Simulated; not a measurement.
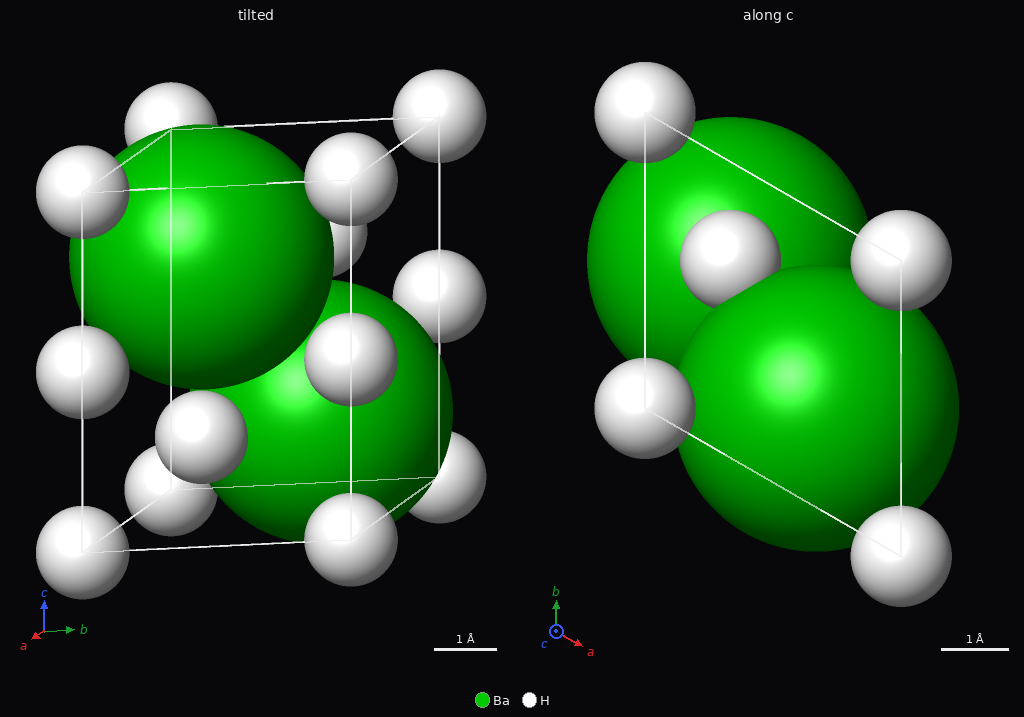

Shown here is a space-filling view of the crystal, taken slightly off an axis and along the c axis. The conventional unit cell is drawn as a box.

Cell parameters: a = 4.437 Å, b = 4.437 Å, c = 6.030 Å, α = 90.00°, β = 90.00°, γ = 120.00°.

The composition is BaH2.

Determine the space group.

Answer. P6_3/mmc (No. 194), with Ba on 2c, H on 2d and H on 2a.

Which textbook structure type do you recognise?

Answer. Ni₂In type.

The structure comes from a structure based on an entry of the Materials Project. Cell shown after relaxation with DFT PBE, scalar-relativistic, plane waves, PAW.

A run of the PBE cell relaxation behind this (6 atoms in its input) took 6.8 s on 2 threads of Intel Xeon Platinum 8259CL (Skylake/Cascade Lake), with a peak memory of 0.53 GiB. The host was shared, and the program was a development build.
